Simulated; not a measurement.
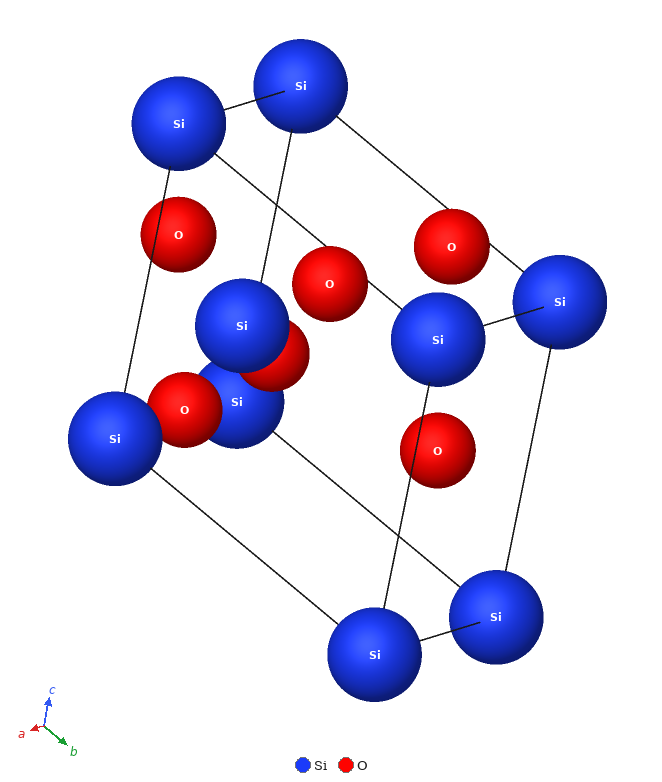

Drawn in the spheres-only manner and seen slightly off an axis. The lines enclose the simulation cell; boundary atoms appear with their images.

Input used:
```yaml
crystal:
  lattice:
    - [-2.4624994597, 2.4624994597, 3.6436694316]
    - [2.4624994597, -2.4624994597, 3.6436694316]
    - [2.4624994597, 2.4624994597, -3.6436694316]
  atoms:
    - { symbol: Si, position: [0.0, 0.0, 0.0] }
    - { symbol: Si, position: [0.75, 0.25, 0.5] }
    - { symbol: O, position: [1.0504191455, 0.625, 0.9254191455] }
    - { symbol: O, position: [0.375, 0.2242769968, 0.3492769968] }
    - { symbol: O, position: [0.7757230032, 0.125, 0.1507230032] }
    - { symbol: O, position: [0.875, 0.0257230032, 0.6507230032] }
basis:
  ecutwfc: 420
kpoints:
  mp_grid: { grid: [8, 8, 8] }
hamiltonian:
  xc: lda
scf:
  occupations: { method: gaussian, width: 0.05 }
output:
  forces: true
  stress: true
  eigenvalues: true
```
Run as:
```sh
dft run input.yaml --threads 1 --pin off --max-ram 2560MiB --backend cpu --events-out ev --progress --plain --runs-dir out
```

Level of theory and settings: unnamed code, DFT LDA, scalar-relativistic, plane waves, PAW, E_cut = 420 eV, the zone sampled with 8×8×8 points, Gaussian smearing of 0.05 eV, no spin polarisation.

What is the electronic character?

An insulator at this level, with a gap of 5.07 eV on the k-mesh (the true edges may lie between mesh points, so the gap can be somewhat smaller).

Give the pressure and its sign.

The computed pressure is -6.8 GPa (stretched: it would shrink). The stress isn't hydrostatic: its largest component is 8.1 GPa in size.

Origin of the cell: a structure as deposited in the Crystallography Open Database. The cell was then strained or its atoms displaced on purpose. It went into a calculation with the program.

At this level of theory the run's own cell isn't at rest (stretched, at -7 GPa and forces up to 4.2 eV/Å), so its distances can differ from those at equilibrium, the more so the softer the solid.

The LDA single point behind this (6 atoms in its input) needed 15 s of wall time on one thread of Intel Xeon 6975P-C (Granite Rapids), with a peak memory of 0.51 GiB. The host was shared with other jobs. The program was a development build.
